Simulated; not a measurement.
**LaF$_{3}$: a changed input and its effect**

System: LaF$_{3}$ (8 atoms in the cell).
Method of run A: DFT PBE, scalar-relativistic, plane waves, PAW, no spin polarisation.

The structure derives from a Materials Project entry. Text and figures count atoms from 1; the logs count them from 0 in places.

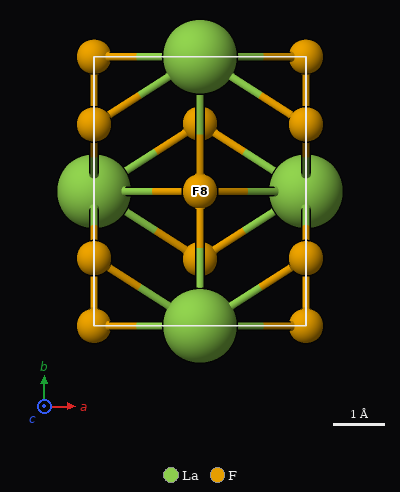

Fig. 1: The structure (ball-and-stick view of the cell of the calculation, along the c axis; atoms are numbered from 1 in the order of the input).

## Input, run A
```yaml
crystal:
  lattice:
    - [4.198685, 0.0, 0.0]
    - [0.0, 5.332495, 0.0]
    - [0.0, 0.0, 4.663932]
  atoms:
    - { symbol: La, position: [0.5, 0.0, 0.724461] }
    - { symbol: La, position: [0.0, 0.5, 0.275539] }
    - { symbol: F, position: [0.0, 0.25147, 0.828331] }
    - { symbol: F, position: [0.0, 0.74853, 0.828331] }
    - { symbol: F, position: [0.5, 0.24853, 0.171669] }
    - { symbol: F, position: [0.5, 0.75147, 0.171669] }
    - { symbol: F, position: [0.0, 0.0, 0.387866] }
    - { symbol: F, position: [0.5, 0.5, 0.612134] }
basis:
  ecutwfc: 420
  fft_grid_basis: typed
kpoints:
  mp_grid: { grid: [6, 6, 6] }
hamiltonian:
  xc: pbe
  pseudopotentials: { kind: paw }
scf:
  occupations: { method: gaussian, width: 0.05 }
output:
  forces: true
  stress: true
  eigenvalues: true
  bader: true
  write_density: true
  volumetric_format: npy
  elf: true
```

Launched with:
```bash
dft run input.yaml --threads 2 --pin off --max-ram 4096MiB --backend cpu --events-out ev --progress --plain --runs-dir out
```

Hardware: 2 threads of Arm Neoverse N1, 98 GiB of memory available, shared host.

## Output, shortened to warnings, some set-up lines, iterations and results (run A)
```
Basis set: ecut = 420 eV, 2029 PW (Γ), exchange–correlation on 60×72×64 points (8 copies of the dense FFT grid, shifted against one another)
Symmetry: 8 space group operations
k-points: 64 of 216
Initial density: superposition of atomic densities (neutral atoms: chi_scale 0, normalization atom), corrected by the library's trained network
[...]
SCF iter   1: F=—  HF=-17365.902180 eV  |F-HF|=—  |Δ(HF+E_count)|=         —  Δρ=1.85e-3  dr2=1.53e-3  ethr=1.77e-3  ⟨swp⟩=4.0  Hψ=9639  notcnv=0
SCF iter   2: F=—  HF=-17365.904394 eV  |F-HF|=—  |Δ(HF+E_count)|=   2.21e-3  Δρ=1.01e-3  dr2=4.49e-4  ethr=2.39e-6  ⟨swp⟩=2.4  Hψ=5225  notcnv=0
SCF iter   3: F=—  HF=-17365.905397 eV  |F-HF|=—  |Δ(HF+E_count)|=   1.00e-3  Δρ=4.40e-4  dr2=1.47e-4  ethr=7.01e-7  ⟨swp⟩=2.0  Hψ=4464  notcnv=0
SCF iter   4: F=—  HF=-17365.905405 eV  |F-HF|=—  |Δ(HF+E_count)|=   8.31e-6  Δρ=8.17e-5  dr2=6.00e-6  ethr=2.30e-7  ⟨swp⟩=2.0  Hψ=3751  notcnv=0
SCF iter   5: F=—  HF=-17365.905294 eV  |F-HF|=—  |Δ(HF+E_count)|=   1.11e-4  Δρ=3.28e-5  dr2=6.23e-7  ethr=9.37e-9  ⟨swp⟩=2.0  Hψ=4531  notcnv=0
SCF iter   6: F=—  HF=-17365.905294 eV  |F-HF|=—  |Δ(HF+E_count)|=   9.72e-8  Δρ=1.45e-5  dr2=1.49e-7  ethr=1.56e-10  ⟨swp⟩=7.8  Hψ=12169  notcnv=0
SCF iter   7: F=-17365.905294 eV  HF=-17365.905294 eV  |F-HF|=1.28e-8  |Δ(HF+E_count)|=   2.08e-8  Δρ=3.15e-6  dr2=7.63e-9  ethr=1.56e-10  ⟨swp⟩=4.2  Hψ=8629  notcnv=0
SCF 1 converged in 7 iterations: F = -17365.905294 eV  dr2 = 7.63e-9
SCF converged after 7 iterations
Free energy (F): -17365.905294 eV
Harris-Foulkes:  -17365.905294 eV  (|F-HF|=1.28e-8)
Internal energy: -17365.905294 eV  (E = F + TS)
E sigma→0 (E₀):  -17365.905294 eV
Fermi energy:    9.702519 eV
--- Per-component energies (eV) ---
  E_band       = -113.100067
  E_kinetic    = 1621.614762
  E_local      = -3516.933595  (includes V_loc(G=0)·N_el)
  E_nonlocal   = 631.424789
  E_hartree    = 1293.427539
  E_xc         = -759.603785
  E_vxc        = -911.450087  (∫ρ·V_xc dr)
  E_paw        = -12036.218640  (= ΣΔE_a)
  E_vpaw       = -524.623503  (= ΣTr[D̂ρ^β])
  E_aug_tail   = 0.012379  (compensation charges beyond the density's cutoff)
  E_ewald      = -4599.628743
  E_smearing   = -0.000000  (= −TS)
  E_closure    = -0.000000  (closes the sum)
  Σ components = -17365.905294   (vs F -17365.905294, Δ=0.00e0)
--- Forces (eV/Å), atoms counted from 1 ---
  atom   1  La     0.00000000     0.00000000     0.12153082
  atom   2  La     0.00000000     0.00000000    -0.12153082
  atom   3  F      0.00000000     0.07660215     0.09820944
  atom   4  F      0.00000000    -0.07660215     0.09820944
  atom   5  F      0.00000000    -0.07660215    -0.09820944
  atom   6  F      0.00000000     0.07660215    -0.09820944
  atom   7  F      0.00000000     0.00000000    -0.05720991
  atom   8  F      0.00000000     0.00000000     0.05720991
  max |Σ_I F_I| component: 2.08e-17 eV/Å
--- Stress (GPa, compression-positive) ---
       -1.572568       0.000000       0.000000
        0.000000      -0.209740       0.000000
        0.000000       0.000000       0.834121
  P = ⅓ Tr σ = -0.3161 GPa (-3.161 kbar)
--- Bader charges: 8 sites ---
  site symbol  charge [e]  shift [e]
     0     La      2.3411     0.0000
     1     La      2.3411     0.0000
     2      F     -0.7762     0.0000
     3      F     -0.7762     0.0000
     4      F     -0.7762     0.0000
     5      F     -0.7762     0.0000
     6      F     -0.7888     0.0000
     7      F     -0.7888     0.0000
  estimated error of the sums over rays = 3.4e-4 e
```

Run B used a changed input.

## The two runs side by side

| quantity | run A | run B |
| --- | --- | --- |
| outcome | converged | converged |
| free energy per atom (eV) | −2170.7382 | −2170.7368 |
| gap on the mesh (eV) | 5.28 | 5.26 |
| pressure (GPa) | −0.32 | −0.20 |
| largest force (eV/Å) | 0.125 | 0.414 |
| SCF iterations | 7 | 7 |
| irreducible k-points | 64 | 80 |
| plane waves at Γ | 2029 | 2029 |
| wall time (shared host) | 45 s | 57 s |

Which change of the input explains these differences?

The change (lines with − go, lines with + come):
```diff
-    - { symbol: F, position: [0.5, 0.24853, 0.171669] }
+    - { symbol: F, position: [0.5, 0.2579064739, 0.171669] }
-  elf: true
```

With the same functional and potentials, run B lies 1.4 meV per atom higher. The largest force goes from 0.125 to 0.414 eV/Å. The number of SCF iterations is the same. The irreducible k-points go from 64 to 80.

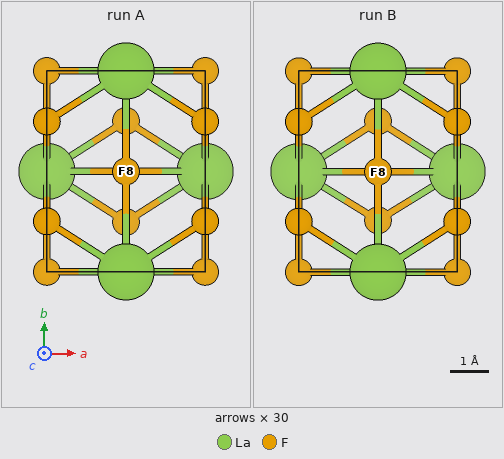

Fig. 2: The two input geometries at one scale (ball-and-stick view of the cell of the calculation, along the c axis). The black arrows on the first give the shifts of the atoms relative to the cell, magnified 30 times. The largest move is that of an F atom, 0.050 Å. La stays in place. The lattice vectors keep their values. Among the contacts that change: F–La 2.471 → 2.498 Å, F–La 2.538 → 2.512 Å, F–La 2.899 → 2.922 Å.

## Output, shortened to warnings, some set-up lines, iterations and results (run B)
```
Basis set: ecut = 420 eV, 2029 PW (Γ), exchange–correlation on 60×72×64 points (8 copies of the dense FFT grid, shifted against one another)
Symmetry: 2 space group operations
k-points: 80 of 216 (time reversal used)
Initial density: superposition of atomic densities (neutral atoms: chi_scale 0, normalization atom), corrected by the library's trained network
[...]
SCF iter   1: F=—  HF=-17365.890940 eV  |F-HF|=—  |Δ(HF+E_count)|=         —  Δρ=1.83e-3  dr2=1.45e-3  ethr=1.77e-3  ⟨swp⟩=4.0  Hψ=11992  notcnv=0
SCF iter   2: F=—  HF=-17365.893361 eV  |F-HF|=—  |Δ(HF+E_count)|=   2.42e-3  Δρ=1.01e-3  dr2=4.37e-4  ethr=2.26e-6  ⟨swp⟩=2.6  Hψ=6535  notcnv=0
SCF iter   3: F=—  HF=-17365.894383 eV  |F-HF|=—  |Δ(HF+E_count)|=   1.02e-3  Δρ=4.55e-4  dr2=1.52e-4  ethr=6.83e-7  ⟨swp⟩=2.0  Hψ=5569  notcnv=0
SCF iter   4: F=—  HF=-17365.894383 eV  |F-HF|=—  |Δ(HF+E_count)|=   7.75e-7  Δρ=7.90e-5  dr2=5.93e-6  ethr=2.37e-7  ⟨swp⟩=2.0  Hψ=5217  notcnv=0
SCF iter   5: F=—  HF=-17365.894272 eV  |F-HF|=—  |Δ(HF+E_count)|=   1.11e-4  Δρ=2.79e-5  dr2=4.84e-7  ethr=9.26e-9  ⟨swp⟩=2.0  Hψ=5646  notcnv=0
SCF iter   6: F=—  HF=-17365.894272 eV  |F-HF|=—  |Δ(HF+E_count)|=   2.11e-7  Δρ=1.25e-5  dr2=1.11e-7  ethr=1.56e-10  ⟨swp⟩=8.2  Hψ=15079  notcnv=0
SCF iter   7: F=-17365.894272 eV  HF=-17365.894272 eV  |F-HF|=3.91e-9  |Δ(HF+E_count)|=   2.05e-8  Δρ=4.62e-6  dr2=1.39e-8  ethr=1.56e-10  ⟨swp⟩=4.0  Hψ=11090  notcnv=0
SCF 1 converged in 7 iterations: F = -17365.894272 eV  dr2 = 1.39e-8
SCF converged after 7 iterations
Free energy (F): -17365.894272 eV
Harris-Foulkes:  -17365.894272 eV  (|F-HF|=3.91e-9)
Internal energy: -17365.894272 eV  (E = F + TS)
E sigma→0 (E₀):  -17365.894272 eV
Fermi energy:    9.713048 eV
--- Per-component energies (eV) ---
  E_band       = -113.127950
  E_kinetic    = 1621.725886
  E_local      = -3519.493672  (includes V_loc(G=0)·N_el)
  E_nonlocal   = 631.447685
  E_hartree    = 1294.657556
  E_xc         = -759.628071
  E_vxc        = -911.483211  (∫ρ·V_xc dr)
  E_paw        = -12036.239270  (= ΣΔE_a)
  E_vpaw       = -524.646305  (= ΣTr[D̂ρ^β])
  E_aug_tail   = 0.012371  (compensation charges beyond the density's cutoff)
  E_ewald      = -4598.376756
  E_smearing   = -0.000000  (= −TS)
  E_closure    = -0.000000  (closes the sum)
  Σ components = -17365.894272   (vs F -17365.894272, Δ=0.00e0)
--- Forces (eV/Å), atoms counted from 1 ---
  atom   1  La     0.00000000     0.01363187     0.16971785
  atom   2  La     0.00000000     0.05116968    -0.09570948
  atom   3  F      0.00000000     0.03935191     0.09548116
  atom   4  F      0.00000000    -0.05254309     0.08811746
  atom   5  F      0.00000000    -0.36488254    -0.19648337
  atom   6  F      0.00000000     0.24680999    -0.10683985
  atom   7  F      0.00000000     0.02691283    -0.08091826
  atom   8  F      0.00000000     0.03954281     0.12663040
  max |Σ_I F_I| component: 6.55e-6 eV/Å
--- Stress (GPa, compression-positive) ---
       -1.576279       0.000000       0.000000
        0.000000      -0.118764       0.127585
        0.000000       0.127585       1.093282
  P = ⅓ Tr σ = -0.2006 GPa (-2.006 kbar)
--- Bader charges: 8 sites ---
  site symbol  charge [e]  shift [e]
     0     La      2.3417     0.0000
     1     La      2.3404     0.0000
     2      F     -0.7761     0.0000
     3      F     -0.7761     0.0000
     4      F     -0.7757     0.0000
     5      F     -0.7764     0.0000
     6      F     -0.7895     0.0000
     7      F     -0.7883     0.0000
  estimated error of the sums over rays = 4.0e-4 e
```
